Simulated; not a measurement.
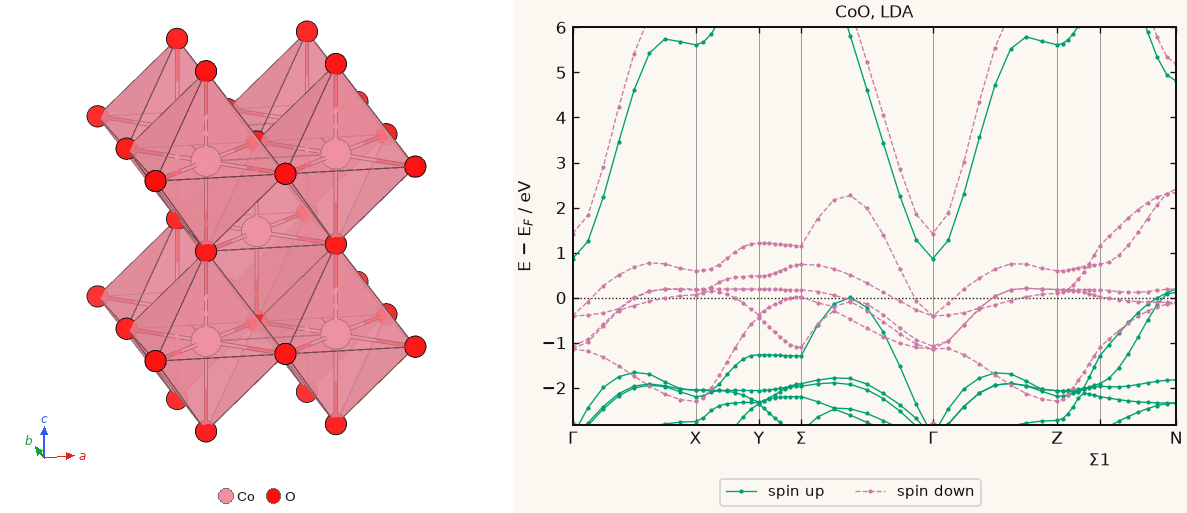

Band structure, beside the structure. Energies are counted from the Fermi level. The path runs straight from each named point to the next.

Structure: CoO, space group I4/mmm, 2 atoms in the primitive cell; a = 3.016 Å, c = 4.214 Å (tetragonal axes).

LDA, all-electron LAPW, collinear spin, ferromagnetic start, no spin-orbit coupling, 12×12×12 k mesh, Fermi-Dirac smearing of 0.05 eV.

Is there a gap at the Fermi level?

Answer. A metal: bands cross the Fermi level along this path.

Which levels at N lie nearest to the Fermi level?

Answer. At N the nearest levels lie 0.10 eV below and 0.12 eV above the Fermi level.

The run ends ferromagnetic, with 2.85 μB a cell. A cell with one magnetic atom can't hold antiferromagnetic order, which such compounds often take. Semilocal functionals often make such compounds metallic where correlation or magnetic order opens a gap, which also shifts bond lengths. The cell is at −18 GPa in this functional. Bands are joined in order of energy, so crossings between the computed points show as kinks or gaps. In reduced coordinates of the cell that was run, X is (0, 0, 0.5), Y is (−0.256, 0.256, 0.5), Σ is (−0.378, 0.378, 0.378), Z is (0.5, 0.5, −0.5), Σ1 is (0.378, 0.622, −0.378) and N is (0, 0.5, 0).

A run of the LDA band structure behind this (2 atoms in its input) needed 69 s on 2 threads of Intel Xeon at 2.5 GHz (Skylake/Cascade Lake), with a peak memory of 0.72 GiB. The command was `dft run input.yaml --threads 2 --pin off --max-ram 6144MiB --backend cpu --events-out ev --progress --plain --runs-dir out`. The host was shared, and the program was a development build.
